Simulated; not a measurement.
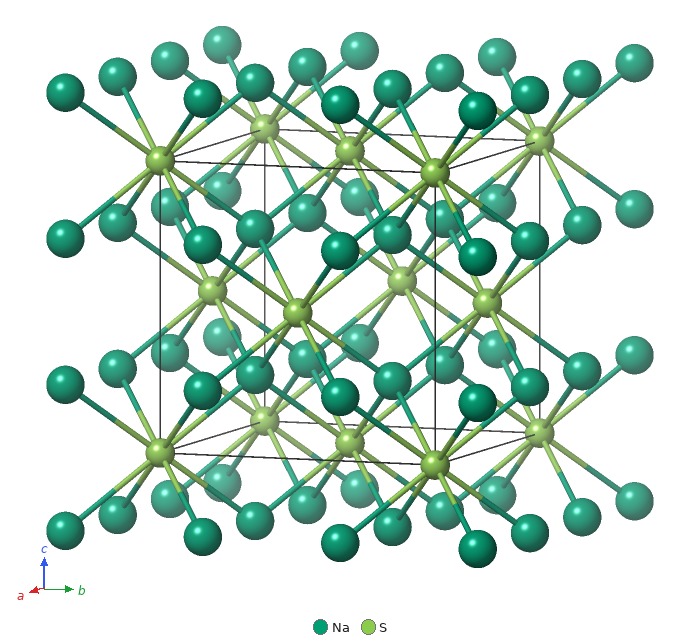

Na₂S (space group Fm-3m, No. 225). Coordinates: a calculation's input that goes back to an entry of the Crystallography Open Database (an earlier step may have relaxed or displaced it).

Bonds are taken as Na–S below 3.2 Å. The graph is simplified in the usual way: terminal and isolated atoms are pruned, two-connected atoms become edges.

Q: What kind of net remains, and which atoms are its nodes?

A: A binodal (4,8)-connected, three-periodic net: Na is a 4-connected node; S is an 8-connected node, in the ratio 2:1.

Q: Does the net have a name?

A: It is the flu net, known from fluorite.

Q: Is the net interpenetrated?

A: It is a single net, without interpenetration.

Q: Give the first five terms of the coordination sequence (nodes one, two, three … edges away).

A: Na: 4, 22, 24, 82, 64; S: 8, 12, 48, 42, 128.

The simplified net, drawn on the atoms' positions. Nodes are coloured by element. Edges to nodes outside the piece are drawn as stubs.

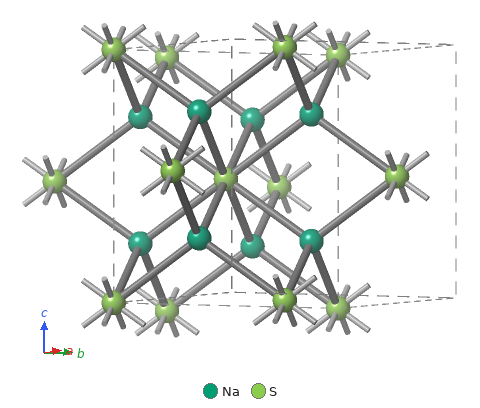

Time and hardware: a run of the PBEsol single point behind this (3 atoms in its input) needed 2.1 s of wall time on one thread of Arm Neoverse V2, with a peak memory of 0.31 GiB. The host was shared, so the time is rough. The program was a development build.
